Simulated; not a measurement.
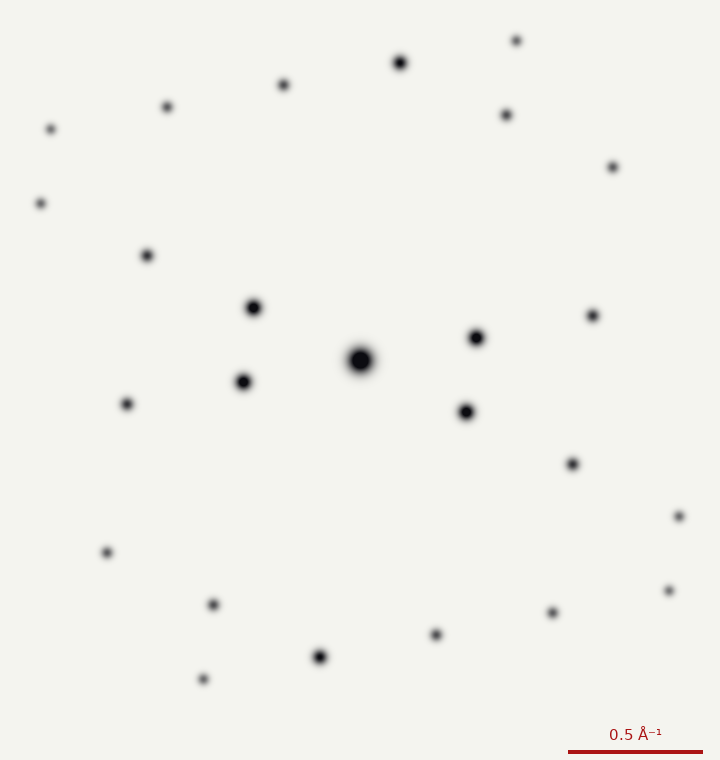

Simulated selected-area electron diffraction pattern (100 kV, kinematic approximation, thin crystal, B = 0.3 Å² for all atoms).

Phase: W, space group Pm-3n (No. 223), a = 5.032 Å. Structure: coordinates from a relaxation with the program, DFT PBEsol, scalar-relativistic, plane waves, PAW.

Measure the pattern against the scale bar and name the zone.

Answer. The spots form a centred rectangular net whose two shortest vectors correspond to d = 3.56 Å and 2.25 Å, 71.6° apart. They index as 1 -1 0 (itself too weak to see) and 1 0 -2, so the zone axis is [221] (or an equivalent direction of <221>).

Which reflections of this zone are missing, and why?

Answer. A glide plane extinguishes reflections such as 1 -2 2, 2 -1 -2, 2 -3 2; reflections such as 2 1 -6, 5 -2 -6 are allowed by the space group but vanish because the atoms sit on special positions; reflections such as 1 -1 0, 2 -2 0, 3 -3 0 are allowed by the space group alone, but for these atoms absent or too weak to see. In a thicker crystal double diffraction can put intensity into those places emptied by glide planes or screw axes that lie on the net of the visible spots, but never into those emptied by centring.

The PBEsol cell relaxation behind this (8 atoms in its input) took 70 s (wall time) on one thread (processor not recorded). The program was a development build.
